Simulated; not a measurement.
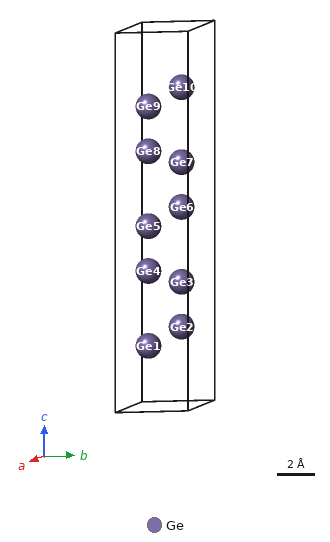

**Figure 1.** The input geometry (spheres-only view of the cell of the calculation, with the vacuum cut short, seen slightly off an axis; atoms are numbered from 1 in the order of the input). An atom can appear more than once, as a periodic image.

**Single-point calculation, with input and output: Ge**

Ge (slab, 10 atoms in the cell), computed with DFT PBE, scalar-relativistic, plane waves, PAW, no spin polarisation.

The structure derives from a Materials Project entry. It belongs to a series of runs on one base structure; here: (0 0 1) slab cut from the bulk. Figures and captions count atoms from 1; the log counts them from 0 in places.

Input file:
```yaml
crystal:
  lattice:
    - [4.0581567077, 0.0, 0.0]
    - [-2.0290783538, 3.5144668014, 0.0]
    - [0.0, 0.0, 29.225519882]
  atoms:
    - { symbol: Ge, position: [0.6666666667, 0.3333333333, 0.2566250329] }
    - { symbol: Ge, position: [0.3333333333, 0.6666666667, 0.2853828958] }
    - { symbol: Ge, position: [0.3333333333, 0.6666666667, 0.3711230507] }
    - { symbol: Ge, position: [0.6666666667, 0.3333333333, 0.3998809136] }
    - { symbol: Ge, position: [0.6666666667, 0.3333333333, 0.4856210685] }
    - { symbol: Ge, position: [0.3333333333, 0.6666666667, 0.5143789315] }
    - { symbol: Ge, position: [0.3333333333, 0.6666666667, 0.6001190864] }
    - { symbol: Ge, position: [0.6666666667, 0.3333333333, 0.6288769493] }
    - { symbol: Ge, position: [0.6666666667, 0.3333333333, 0.7146171042] }
    - { symbol: Ge, position: [0.3333333333, 0.6666666667, 0.7433749671] }
basis:
  ecutwfc: 420
kpoints:
  mp_grid: { grid: [9, 9, 1] }
hamiltonian:
  xc: pbe
scf:
  occupations: { method: gaussian, width: 0.1 }
output:
  forces: true
  stress: true
  eigenvalues: true
efield:
  axis: 3
  dipole_correction: true
  ramp_width: 0.04
```

Hardware: 1 thread of Arm Neoverse V1, 24 GiB of memory available, shared host.

Launched with:
```bash
dft run input.yaml --threads 1 --pin off --max-ram 2560MiB --backend cpu --events-out ev --progress --plain --runs-dir out
```

What the program printed:
```
Engine: dft, aarch64-unknown-linux-gnu
Pseudopotentials: kind: paw
Pseudopotential: Ge, paw, valence charge 14, recommended cutoff 420 eV (normal), Ge.paw
Functional definition: PBE
  parameter kappa = 0.804
  parameter beta = 0.06672455060314922
  exchange = pbe_x(kappa = kappa, mu = beta*pi^2/3)
  correlation = pbe_c(beta = beta)
Crystal: 10 atoms, lattice volume = 416.822 Å³
Basis set: ecut = 420 eV, 8125 PW (Γ), exchange–correlation on 60×60×400 points (8 copies of the dense FFT grid, shifted against one another)
Bands: 84, of which v1, the nominal top of the filled ones, is band 70 counted from 1 (69 counted from 0)
Symmetry: 6 space group operations
k-points: 12 of 81 (time reversal used)
Non-local potential: Ge, projectors of the file, l = 0: 2, l = 1: 2, l = 2: 3, l = 3: 1
PAW form: soft (Blöchl's): semilocal exchange-correlation on the pseudo side does not see the compensation charge
PAW one-centre angular grid: Ge, 590 points (default); XC on 64 Gauss nodes
Initial density: superposition of atomic densities (neutral atoms: chi_scale 0, normalization atom), corrected by the library's trained network
Initial wavefunctions: pseudopotential atomic-orbital guess
Functional: x = pbe(κ = 0.804, μ = 0.2195149727645171), c = pbe(β = 0.06672455060314922)
SCF iter   1: F=—  HF=-42947.703501 eV  |F-HF|=—  |Δ(HF+E_count)|=         —  Δρ=2.21e-3  dr2=6.79e-2  ethr=1.77e-3  p=-0.000 e·Å  D=-6.90e-14 V/Å  ΔV_dip=0.00 eV  dr2_dipole=1.68e-5  V_vac-E_F(+/−)=4.73/4.73 eV  ⟨swp⟩=5.8  Hψ=3554  notcnv=0  defer=19
efield: sawtooth ramp at fractional position 0.9800 (placed from the atoms, in the widest stretch of the axis that holds none; the zero of the levels goes with the place), width 0.0400; the density the first Hamiltonian is built on has a dipole p = -0.000 e·Å; the dipole correction subtracts the counter field D = -6.90e-14 V/Å, which shifts the + side's vacuum level by +0.00 eV against the − side's; the planar-averaged density in the ramp window peaks in size at 2.1e-5 e/Å³
preconditioner: auto → LDOS  [metal: Δε(μ)=0.015 eV  Ē_g=22.024 eV  σ=0.100 eV  W_gap=0.08  n_scr=98 (ndim 8)  ℏωp=21.5 eV  f_vac=0.421  D(μ)=8.55/eV (n_scr^D=58)  β→1.0]
SCF iter   2: F=—  HF=-42947.695046 eV  |F-HF|=—  |Δ(HF+E_count)|=   8.46e-3  Δρ=1.11e-3  dr2=1.04e-2  ethr=4.85e-5  p=-0.000 e·Å  D=-1.10e-5 V/Å  ΔV_dip=0.00 eV  dr2_dipole=2.05e-5  V_vac-E_F(+/−)=4.69/4.69 eV  ⟨swp⟩=2.0  Hψ=1529  notcnv=0  defer=31
SCF iter   3: F=—  HF=-42947.695076 eV  |F-HF|=—  |Δ(HF+E_count)|=   2.99e-5  Δρ=7.55e-4  dr2=6.56e-3  ethr=7.42e-6  p=-0.000 e·Å  D=-3.75e-7 V/Å  ΔV_dip=0.00 eV  dr2_dipole=7.26e-9  V_vac-E_F(+/−)=4.69/4.69 eV  ⟨swp⟩=2.5  Hψ=1817  notcnv=0  defer=31
SCF iter   4: F=—  HF=-42947.693224 eV  |F-HF|=—  |Δ(HF+E_count)|=   1.85e-3  Δρ=1.93e-4  dr2=1.02e-3  ethr=4.69e-6  p=0.000 e·Å  D=2.33e-7 V/Å  ΔV_dip=-0.00 eV  dr2_dipole=7.83e-8  V_vac-E_F(+/−)=4.68/4.68 eV  ⟨swp⟩=2.0  Hψ=1407  notcnv=0  defer=31
SCF iter   5: F=—  HF=-42947.693181 eV  |F-HF|=—  |Δ(HF+E_count)|=   4.33e-5  Δρ=1.01e-4  dr2=2.94e-4  ethr=7.29e-7  p=0.000 e·Å  D=4.95e-8 V/Å  ΔV_dip=-0.00 eV  dr2_dipole=3.37e-8  V_vac-E_F(+/−)=4.68/4.68 eV  ⟨swp⟩=2.0  Hψ=1220  notcnv=0  defer=31
SCF iter   6: F=—  HF=-42947.693156 eV  |F-HF|=—  |Δ(HF+E_count)|=   2.45e-5  Δρ=4.49e-5  dr2=3.92e-5  ethr=2.10e-7  p=-0.000 e·Å  D=-3.64e-7 V/Å  ΔV_dip=0.00 eV  dr2_dipole=3.12e-10  V_vac-E_F(+/−)=4.68/4.68 eV  ⟨swp⟩=2.0  Hψ=1281  notcnv=0  defer=31
SCF iter   7: F=—  HF=-42947.693235 eV  |F-HF|=—  |Δ(HF+E_count)|=   7.89e-5  Δρ=2.67e-5  dr2=1.70e-5  ethr=2.80e-8  p=-0.000 e·Å  D=-3.46e-7 V/Å  ΔV_dip=0.00 eV  dr2_dipole=1.75e-11  V_vac-E_F(+/−)=4.68/4.68 eV  ⟨swp⟩=2.8  Hψ=1783  notcnv=0  defer=30
SCF iter   8: F=—  HF=-42947.693234 eV  |F-HF|=—  |Δ(HF+E_count)|=   8.35e-7  Δρ=1.03e-5  dr2=1.49e-6  ethr=1.21e-8  p=-0.000 e·Å  D=-2.33e-7 V/Å  ΔV_dip=0.00 eV  dr2_dipole=5.38e-10  V_vac-E_F(+/−)=4.68/4.68 eV  ⟨swp⟩=2.0  Hψ=1618  notcnv=0  defer=30
SCF iter   9: F=—  HF=-42947.693234 eV  |F-HF|=—  |Δ(HF+E_count)|=   1.28e-7  Δρ=4.30e-6  dr2=2.06e-7  ethr=1.07e-9  p=-0.000 e·Å  D=-8.96e-8 V/Å  ΔV_dip=0.00 eV  dr2_dipole=6.44e-11  V_vac-E_F(+/−)=4.68/4.68 eV  ⟨swp⟩=2.0  Hψ=1616  notcnv=0  defer=30
SCF iter  10: F=-42947.693234 eV  HF=-42947.693234 eV  |F-HF|=2.46e-8  |Δ(HF+E_count)|=   3.78e-8  Δρ=1.94e-6  dr2=4.11e-8  ethr=7.14e-11  p=-0.000 e·Å  D=-1.79e-8 V/Å  ΔV_dip=0.00 eV  dr2_dipole=4.16e-13  V_vac-E_F(+/−)=4.68/4.68 eV  ⟨swp⟩=11.8  Hψ=4155  notcnv=0
SCF 1 converged in 10 iterations: F = -42947.693234 eV  dr2 = 4.11e-8
  greatest PAW one-centre occupation: 0.998 electrons in one spin orbital (limit 2), on the Ge atom at site 9 (counted from 0), in its partial waves of l = 2
```

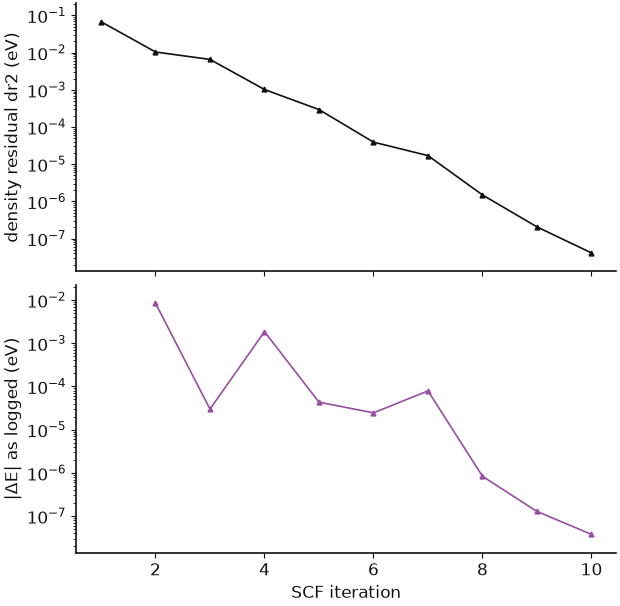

**Figure 2.** Convergence of the self-consistent field: density residual dr2 and size of the energy change against the SCF iteration. The residual falls at every step.

```
SCF converged after 10 iterations
Free energy (F): -42947.693234 eV
Harris-Foulkes:  -42947.693234 eV  (|F-HF|=2.46e-8)
Internal energy: -42947.650065 eV  (E = F + TS)
E sigma→0 (E₀):  -42947.671650 eV
Entropy (-TS):   -0.043170 eV (-4.317 meV/atom)
Fermi energy:    2.339604 eV
Dipole field:    D = -0.000001 V/Å  (p = -0.000001 e·Å, saw-weighted, corrected)
Work function:   Φ+ = 4.6823 eV   Φ− = 4.6823 eV
Levels:          The Fermi level and band energies are counted from a zero that moves with the ramp; work functions are not
--- Per-component energies (eV) ---
  E_band       = -2308.109955
  E_kinetic    = 1106.179317
  E_local      = -139787.341424  (includes V_loc(G=0)·N_el)
  E_nonlocal   = 4177.012514
  E_hartree    = 67975.356609
  E_xc         = -751.438361
  E_vxc        = -639.938193  (∫ρ·V_xc dr)
  E_paw        = -20190.727021  (= ΣΔE_a)
  E_vpaw       = -3114.786101  (= ΣTr[D̂ρ^β])
  E_aug_tail   = 0.003044  (compensation charges beyond the density's cutoff)
  E_efield     = 0.000000  (sawtooth field / dipole correction)
  E_vefield    = 0.000000  (∫n·V_field dr)
  E_ewald      = 44523.305258
  E_smearing   = -0.043170  (= −TS)
  E_closure    = -0.000000  (closes the sum)
  Σ components = -42947.693234   (vs F -42947.693234, Δ=0.00e0)
--- Forces (eV/Å), atoms counted from 1 ---
  atom   1  Ge    -0.00000000    -0.00000000     0.03284712
  atom   2  Ge    -0.00000000     0.00000000    -0.20946251
  atom   3  Ge     0.00000000     0.00000000     0.09239601
  atom   4  Ge     0.00000000    -0.00000000     0.06921872
  atom   5  Ge     0.00000000    -0.00000000    -0.11238952
  atom   6  Ge    -0.00000000     0.00000000     0.11238968
  atom   7  Ge    -0.00000000     0.00000000    -0.06921897
  atom   8  Ge     0.00000000    -0.00000000    -0.09239569
  atom   9  Ge     0.00000000    -0.00000000     0.20946221
  atom  10  Ge     0.00000000     0.00000000    -0.03284688
  max |Σ_I F_I| component: 1.56e-7 eV/Å
--- Stress (GPa, compression-positive) ---
        0.060924       0.000000       0.000000
       -0.000000       0.060924       0.000000
        0.000000       0.000000       0.443720
  P = ⅓ Tr σ = 0.1885 GPa (1.885 kbar)
--- Band table (eV; the first three rows and the last of 12) ---
  k-point 0: bands = ["-22.3301", "-22.3301", "-22.2779", "-22.2730", "-22.2730", "-22.2687", "-22.2549", "-22.2549", "-22.2521", "-22.2521", "-22.1960", "-22.1960", "-22.1920", "-22.1920", "-22.1915", "-22.1914", "-22.1133", "-22.1133", "-22.0860", "-22.0860", "-22.0648", "-22.0602", "-22.0353", "-22.0353", "-22.0351", "-22.0351", "-22.0063", "-22.0063", "-22.0045", "-22.0045", "-21.8890", "-21.8890", "-21.8890", "-21.8890", "-21.8333", "-21.8333", "-21.8333", "-21.8333", "-21.8183", "-21.8183", "-21.7202", "-21.7202", "-21.6480", "-21.6480", "-21.6480", "-21.6480", "-21.6178", "-21.6178", "-21.6178", "-21.6178", "-9.7861", "-9.3927", "-8.8975", "-8.3206", "-8.0058", "-4.3798", "-3.2547", "-1.8634", "-0.2890", "1.2314", "1.2314", "1.3334", "1.5827", "1.5827", "1.9941", "1.9941", "2.4544", "2.4546", "2.4546", "2.6487", "2.6487", "2.8010", "3.1845", "3.2835", "3.6780", "3.8492", "5.0299", "5.0299", "5.5693", "5.5693", "5.8696", "6.1329", "6.1329", "6.5348"]
  k-point 1: bands = ["-22.3333", "-22.3327", "-22.2851", "-22.2712", "-22.2696", "-22.2658", "-22.2577", "-22.2527", "-22.2519", "-22.2461", "-22.1986", "-22.1962", "-22.1908", "-22.1859", "-22.1833", "-22.1811", "-22.1215", "-22.1209", "-22.0915", "-22.0812", "-22.0648", "-22.0602", "-22.0423", "-22.0412", "-22.0406", "-22.0374", "-22.0040", "-22.0011", "-22.0010", "-21.9996", "-21.8908", "-21.8908", "-21.8897", "-21.8897", "-21.8338", "-21.8338", "-21.8290", "-21.8290", "-21.8152", "-21.8152", "-21.7178", "-21.7178", "-21.6554", "-21.6554", "-21.6546", "-21.6546", "-21.6152", "-21.6152", "-21.6117", "-21.6117", "-9.6583", "-9.2652", "-8.7698", "-8.1910", "-7.8730", "-4.3865", "-3.2956", "-1.9860", "-0.6095", "0.0487", "0.3957", "0.4759", "0.9682", "1.0033", "1.3238", "1.5827", "1.7392", "2.2006", "2.3920", "2.4969", "2.9206", "3.4932", "3.8270", "4.2315", "4.5319", "4.5807", "5.1208", "5.3848", "5.4145", "5.9784", "5.9880", "6.1039", "6.5881", "6.5906"]
  k-point 2: bands = ["-22.3374", "-22.3372", "-22.2957", "-22.2715", "-22.2677", "-22.2626", "-22.2624", "-22.2483", "-22.2445", "-22.2295", "-22.1989", "-22.1979", "-22.1800", "-22.1736", "-22.1720", "-22.1668", "-22.1347", "-22.1342", "-22.1018", "-22.0765", "-22.0755", "-22.0599", "-22.0556", "-22.0503", "-22.0464", "-22.0365", "-22.0029", "-21.9979", "-21.9926", "-21.9914", "-21.8941", "-21.8941", "-21.8889", "-21.8889", "-21.8365", "-21.8365", "-21.8195", "-21.8195", "-21.8106", "-21.8106", "-21.7098", "-21.7098", "-21.6686", "-21.6686", "-21.6657", "-21.6657", "-21.6141", "-21.6141", "-21.6017", "-21.6017", "-9.2828", "-8.8912", "-8.3957", "-7.8110", "-7.4805", "-4.5472", "-3.6129", "-2.6198", "-1.7160", "-1.2211", "-1.1537", "-0.5972", "0.1833", "0.4544", "0.8149", "1.1306", "1.2345", "1.6959", "1.8844", "2.3777", "2.5356", "3.6722", "3.7428", "4.2400", "4.7242", "4.8001", "5.6304", "5.9667", "6.1343", "6.4324", "6.7839", "6.8373", "7.0808", "7.3437"]
  k-point 11: bands = ["-22.3582", "-22.3228", "-22.3228", "-22.2845", "-22.2835", "-22.2442", "-22.2442", "-22.2178", "-22.2178", "-22.2106", "-22.1915", "-22.1905", "-22.1905", "-22.1425", "-22.1423", "-22.1400", "-22.1400", "-22.1316", "-22.1316", "-22.0986", "-22.0986", "-22.0914", "-22.0895", "-22.0595", "-22.0595", "-22.0375", "-22.0084", "-22.0084", "-21.9638", "-21.9633", "-21.9096", "-21.9096", "-21.8648", "-21.8648", "-21.8557", "-21.8557", "-21.8044", "-21.8044", "-21.7876", "-21.7876", "-21.6982", "-21.6982", "-21.6786", "-21.6786", "-21.6680", "-21.6680", "-21.6637", "-21.6637", "-21.5698", "-21.5698", "-7.0832", "-7.0832", "-6.8678", "-6.8678", "-5.5597", "-5.5597", "-5.2055", "-5.2055", "-4.9310", "-4.9310", "-2.0527", "-1.6703", "-1.2216", "-0.7273", "-0.4955", "-0.3859", "-0.3859", "0.3389", "0.3389", "2.2998", "2.2998", "4.5587", "4.5803", "4.5803", "5.5474", "5.9957", "5.9957", "6.7649", "7.6403", "7.6403", "8.0903", "8.1177", "8.1177", "8.8492"]
```

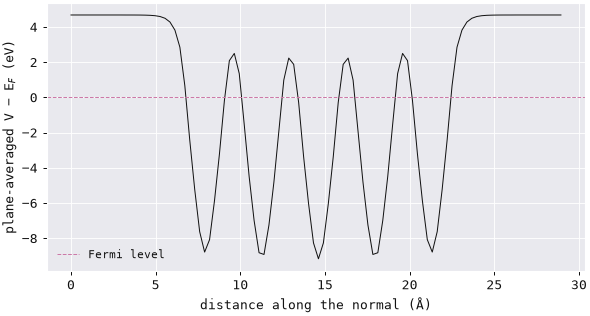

**Figure 3.** Plane average of the electrostatic potential energy of an electron across the cell, from the Fermi level. The vacuum level lies 4.68 eV above the Fermi level.

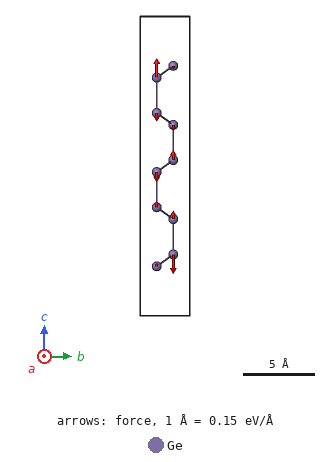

**Figure 4.** Forces on the atoms as red arrows (ball-and-stick view of the cell of the calculation, with the vacuum cut short, along the a axis). The largest act on Ge2, Ge9 (0.21 eV/Å); Ge5, Ge6 (0.11 eV/Å); Ge3, Ge8 (0.09 eV/Å); Ge4, Ge7 (0.07 eV/Å). Atoms are counted from 1 in the order of the input and aren't labelled in the picture. The geometry is not a stationary point of this energy.

Summary:

| quantity | value |
| --- | --- |
| outcome | converged |
| electrons treated | 140 |
| free energy | −42947.6932 eV |
| work function, top face | 4.68 eV |
| work function, bottom face | 4.68 eV |
| Fermi energy | 2.340 eV |
| gap on the k-point mesh | none (metallic) |
| work function (upper face) | 4.68 eV |
| largest force (length of the vector) | 0.209 eV/Å |
| wall time | 47 s |
| peak memory | 0.68 GiB |
